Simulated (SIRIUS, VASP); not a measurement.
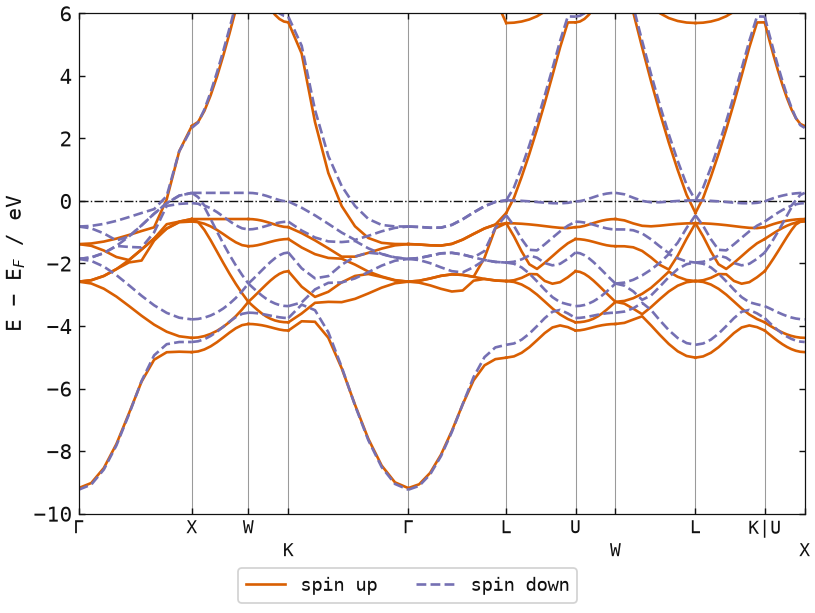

Band structure. Energies are counted from the Fermi level.

Which of these calculations gave it?
A. TaS2, space group P6_3/mmc (No. 194), 6 atoms in the cell (a = 3.339 Å, c = 12.551 Å (hexagonal axes)); PBE
B. diamond-type C, space group Fd-3m (No. 227), 2 atoms in the primitive cell (cubic a = 3.567 Å); r2SCAN
C. fcc Ni, space group Fm-3m (No. 225), 1 atom in the primitive cell (cubic a = 3.499 Å); PBE

C. A metal: 1 spin-up and 3 spin-down bands cross the Fermi level along this path. At W the nearest levels lie 0.58 eV below and 0.26 eV above the Fermi level. A face-centred cubic lattice: the path Γ–X–W–K–Γ–L–U–W–L–K|U–X runs through the special points of its Brillouin zone.

VASP 6.6.1; PBE, VASP PAW PBE potentials, release 64 (Ni), collinear spin, ferromagnetic start, no spin-orbit coupling, 4×4×4 k mesh, 520 eV cutoff, Gaussian smearing of 0.1 eV.

The run ends ferromagnetic, with 0.59 μB a cell. The k mesh is coarse (spacing up to 0.78 Å⁻¹), so the values aren't converged. The cell was derived from a database entry in an earlier step, so it needn't be the measured one. Bands are joined in order of energy, so crossings between the computed points show as kinks or gaps.

Wall times: PBE band structure in SIRIUS (6 atoms), 15 min on one thread of Arm Neoverse V1. Each time covers all that its run computed. The hosts were shared with other jobs.
